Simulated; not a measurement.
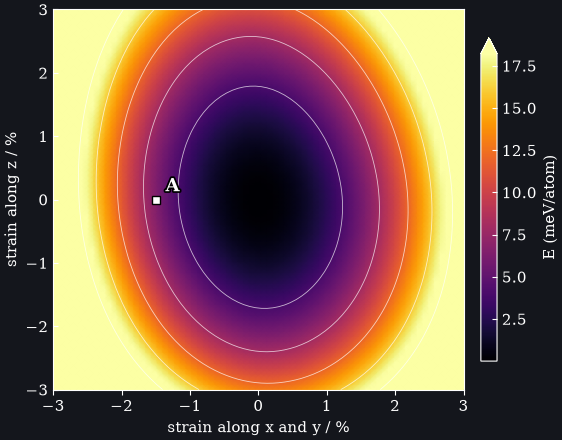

Ge (P6_3/mmc, No. 194; 4 atoms in the cell). The cell is strained homogeneously, by one strain along x and y and another along z, with fractional coordinates fixed (x along [1 0 0], z along [0 0 1] of the conventional cell). The first coordinate is: strain along x and y; the second: strain along z. The scan uses a 5 × 5 grid. Points are written as (first, second). All energies are given in meV/atom relative to the lowest grid point. Method: DFT PBEsol, scalar-relativistic, plane waves, PAW. Settings: cutoff 420 eV, k-mesh 12×12×8 in the order of the run's cell vectors, gaussian smearing 0.15 eV, no spin polarisation.

The picture shows a smooth colour map with a few white contour lines, one colour for all values above the top of the scale, the point A. Between grid points the surface is interpolated.

### Which way does the force act at A, and how strong is it?

A, at (−1.5 %, 0.0 %), is not a stationary point. The computed force is 8.8 meV/atom for each 1 % towards larger values of strain along x and y and 0.44 meV/atom for each 1 % towards larger values of strain along z.
